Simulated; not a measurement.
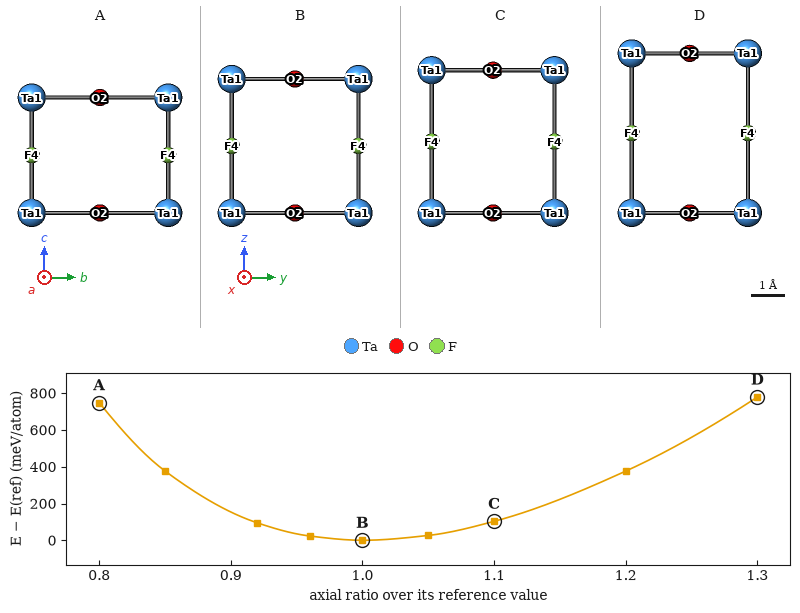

Energy scan for solid TaO₂F (P4/mmm), in which the ratio of the cell's length along z to its lengths across, counted as 1 for the reference, is changed at fixed volume (a c/a path), with the atoms kept at their fractional coordinates. x, y and z are the Cartesian axes of the input. The lettered frames are marked on the plot. Style: ball-and-stick. Shown: the cell of the calculation, along the a axis.

Method: DFT PBE, scalar-relativistic, plane waves, PAW. (plane-wave cutoff 420 eV; k-point mesh 8 × 8 × 8; occupations gaussian; smearing width 0.05 eV; no spin polarisation). Energies (free energies at the smearing named) are counted from the cell as listed in its source, which wasn't relaxed.

Question: Describe the profile.

Answer: Of the computed points the lowest is at the relative ratio 1.00, 0 meV/atom. The unrelaxed reference is under a pressure of −0.7 GPa. The distortion keeps the space group P4/mmm. At the relative ratio 1.30 the cell of the drawing goes a 3.889 → 3.563 Å, b 3.889 → 3.563 Å, c 4.109 → 4.895 Å.

Cost: 9 of the runs behind this (PBE single point; inputs of 4 atoms) needed 4.6 to 5.5 s of wall time each (median 5 s), on one thread (processor not recorded). The program was a development build.
